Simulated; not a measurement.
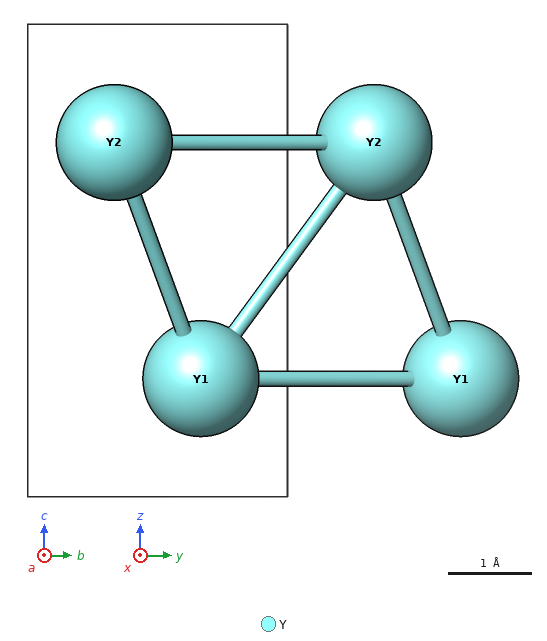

A scan of crystalline Y (P6_3/mmc): the cell is strained equally along x and y and separately along z, with the atoms kept at their fractional coordinates. x, y and z are the Cartesian axes of the input. The picture shows the reference cell. Style: ball-and-stick. Shown: the cell of the calculation, repeated 2 × 2 × 1 with one cell outlined, along the a axis.

The calculation used DFT PBEsol, scalar-relativistic, plane waves, PAW. (plane-wave cutoff 420 eV; k-point mesh 18 × 18 × 8; occupations gaussian; smearing width 0.15 eV; no spin polarisation). Energies (free energies at the smearing named) are counted from the cell as listed in its source, which wasn't relaxed.

```xyz
2
Lattice="3.6515 0.0000 0.0000 -1.8257 3.1623 0.0000 0.0000 0.0000 5.7474" Properties=species:S:1:pos:R:3 pbc="T T T"
Y     0.0000    2.1082    1.4368
Y     1.8257    1.0541    4.3106
```

Q: What energies does the calculation give on a grid with rows −0.050, −0.025, 0.000, 0.025, 0.050 and columns −0.050, −0.025, 0.000, 0.025, 0.050 (strain along x and y; strain along z)?

A: Rows: strain along x and y; columns: strain along z; values in meV/atom.

|  | −0.050 | −0.025 | 0.000 | 0.025 | 0.050 |
| --- | --- | --- | --- | --- | --- |
| −0.050 | 25.2 | 11.0 | 8.0 | 14.6 | 29.7 |
| −0.025 | −5.2 | −12.3 | −8.7 | 4.3 | 25.4 |
| 0.000 | −8.3 | −9.4 | 0.0 | 18.5 | 44.9 |
| 0.025 | 13.8 | 18.0 | 32.2 | 55.4 | 86.2 |
| 0.050 | 58.0 | 67.0 | 85.5 | 112.7 | 147.2 |

In pairs of (strain along x and y; strain along z): the lowest computed point lies at (−0.025, −0.025) (−12.3 meV/atom), the highest at (0.050, 0.050) (147.2 meV/atom). The valley is tilted: raising the in-plane strain is made harder by raising the strain along z. Over the ranges scanned the energy rises more along the first axis, the in-plane strain. The pressure runs from −6.3 GPa at (0.050, 0.050) to 4.6 GPa at (−0.050, −0.050).

As a map, interpolated between the computed points (dots):

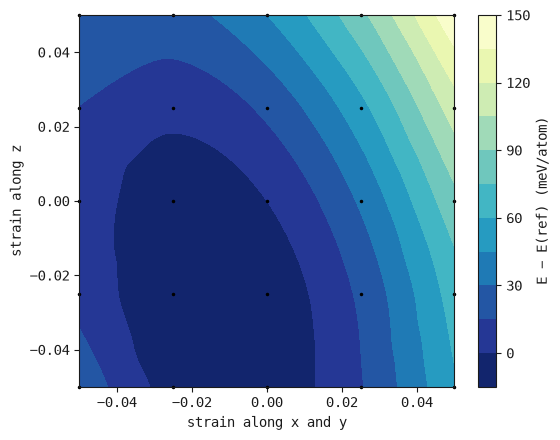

Cost: 24 of the runs behind this (PBEsol single point; inputs of 2 atoms) took 5.3 to 10 s of wall time each (median 6.2 s), on one thread of Arm Neoverse V2. Launch command: `dft run input.yaml --threads 1 --pin off --max-ram 2560MiB --backend cpu --events-out ev --progress --plain --runs-dir out`. The hosts were shared, so the times are rough. The program was a development build.
